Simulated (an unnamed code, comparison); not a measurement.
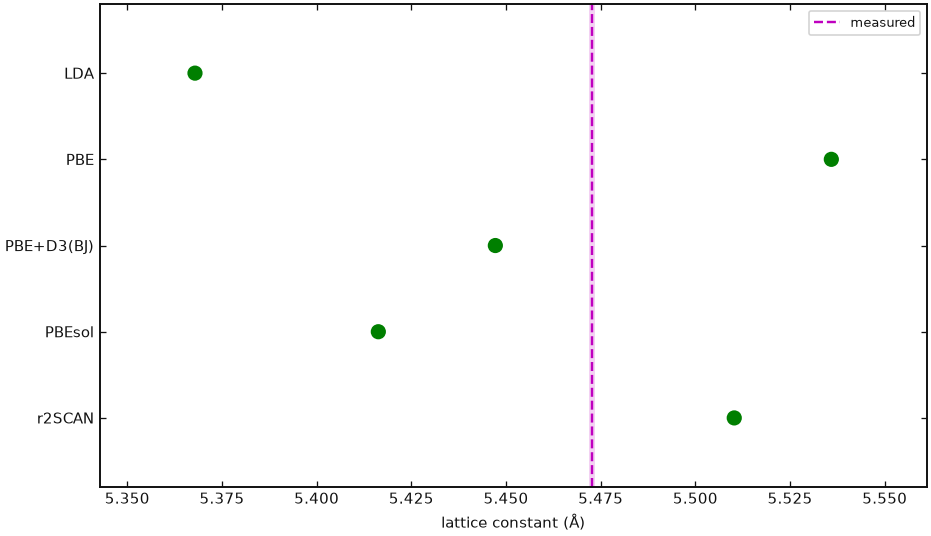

Caption: Lattice constant a (P6_3/mmc, standard setting) by several levels of theory beside the measured value for In₂Bi (hexagonal), space group P6_3/mmc (No. 194).

The measurement: single-crystal X-ray diffraction, Mo K-alpha; spherical stoichiometric single crystal, 0.3 mm diameter.

Settings: LDA: 420 eV, k mesh 9×9×6, own relaxed cell; PBE: 420 eV, k mesh 9×9×6, own relaxed cell; PBE+D3(BJ): 420 eV, k mesh 9×9×6, own relaxed cell; PBEsol: 420 eV, k mesh 9×9×6, own relaxed cell; r2SCAN: 500 eV, k mesh 9×9×6, own relaxed cell.

The measured value is 5.4728 ± 0.0008 Å. Nearest: PBE+D3(BJ). From nearest to farthest: PBE+D3(BJ) 5.447 (−0.5 %); r2SCAN 5.510 (+0.7 %); PBEsol 5.416 (−1.0 %); PBE 5.536 (+1.2 %); LDA 5.368 (−1.9 %) (values in Å). The measurement lies within the span of the levels: LDA falls short and PBE overshoots, the usual pattern of over- and underbinding.

Method: density functional and related methods for the ideal system with static nuclei, beside a published experiment (unnamed code).

measurement temperature 150 K.

Caveats: about the measurement: measured at 150 K; strong X-ray absorption in a crystal too large for full data collection; about the measurement and the calculation: same hexagonal axis of the same phase; measured at 150 K, computed with static nuclei.

Notes kept with the whole set of runs made for this paper; some concern runs or levels that aren't shown here:
- Cells, moduli and phonons were computed without spin-orbit coupling.

Wall time of the runs with 6 atoms in the input, where recorded: PBE single point, 5.1 s; PBEsol cell relaxation, 61 s; PBE+D3(BJ) cell relaxation, 62 s; LDA cell relaxation, 78 s; PBE cell relaxation, 84 s; r2SCAN cell relaxation, 2.4 min. They ran on 2 threads of Intel Xeon at 2.7 GHz. This isn't a like-for-like benchmark. The hosts were shared, so the times are rough. The unnamed code was a development build.
